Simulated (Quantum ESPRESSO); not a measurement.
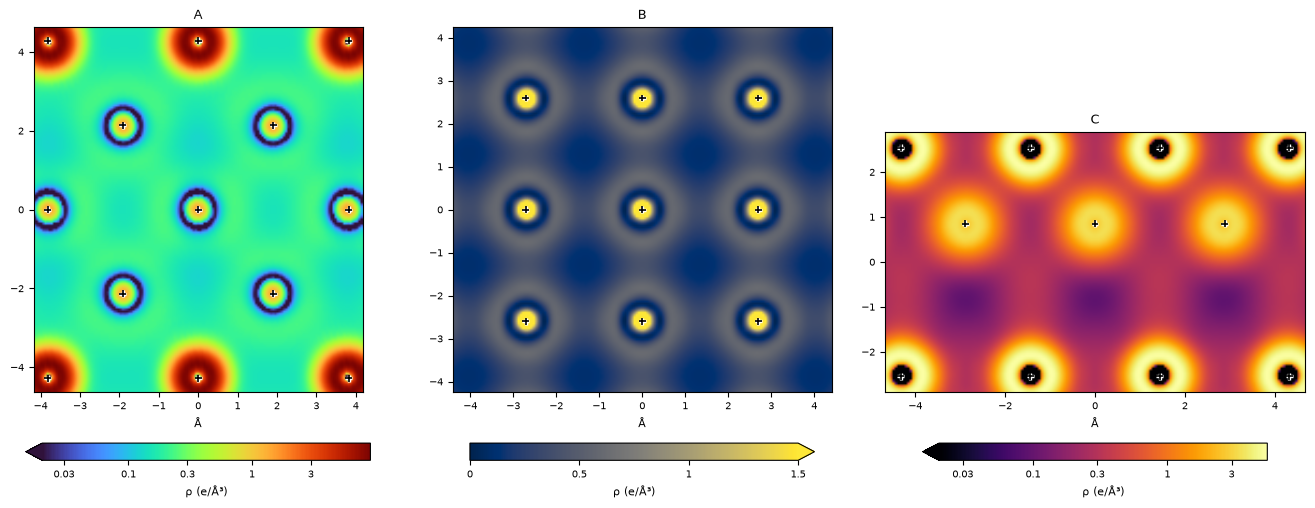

The valence electron density of 3 systems, each on a plane through atoms (crosses mark nuclei in the plane).

Level of theory: Kohn-Sham DFT of a periodic cell, PBEsol, GBRV 1.5 PBEsol (Quantum ESPRESSO).

System 1: TaN, the (110) plane of the conventional cell. Space group P-6m2; computed pressure about −5 GPa in this cell.

```yaml
crystal:
  lattice:
    - [2.93800, 0.00000, 0.00000]
    - [-1.46900, 2.54438, 0.00000]
    - [0.00000, 0.00000, 2.88300]
  atoms:
    - { symbol: Ta, position: [0.00000, 0.00000, 0.50000] }
    - { symbol: N, position: [0.66667, 0.33333, 0.00000] }
```

System 2: TiAl3, the (010) plane of the conventional cell. Space group I4/mmm; a cell that goes back to a database of computed crystals (as listed there, or changed since), not necessarily the ambient phase.

System 3: As, the (100) plane of the conventional cell. Space group P4/mmm; a cell that goes back to a database of computed crystals (as listed there, or changed since), not necessarily the ambient phase; computed pressure about 3 GPa in this cell.

```cif
data_structure
_symmetry_space_group_name_H-M 'P 1'
_symmetry_Int_Tables_number 1
_cell_length_a 2.7037
_cell_length_b 2.7037
_cell_length_c 2.5955
_cell_angle_alpha 90.000
_cell_angle_beta 90.000
_cell_angle_gamma 90.000
_cell_volume 18.97
loop_
_atom_site_label
_atom_site_type_symbol
_atom_site_fract_x
_atom_site_fract_y
_atom_site_fract_z
_atom_site_occupancy
As1 As 0.50000 0.50000 0.50000 1
```

Which map belongs to which system?

Answer. Panel A is system 2, TiAl3: the plane holds Ti and Al. Ti–Al (2.87 Å): ρ at the midpoint is about 0.21 e/Å³. Panel B is system 3, As: the plane holds As. As–As (2.60 Å): the density is about 0.42 e/Å³ at the midpoint. Panel C is system 1, TaN: the plane holds Ta and N. Ta–N (2.23 Å): the density is about 0.54 e/Å³ at the midpoint.

Time and hardware: 3 timed runs behind this (PBEsol single point) took 7.5 to 46 s of wall time each, on 2 MPI ranks of various AMD EPYC and Intel Xeon processors. The hosts were shared, so the times are rough. Quantum ESPRESSO was version 7.5.
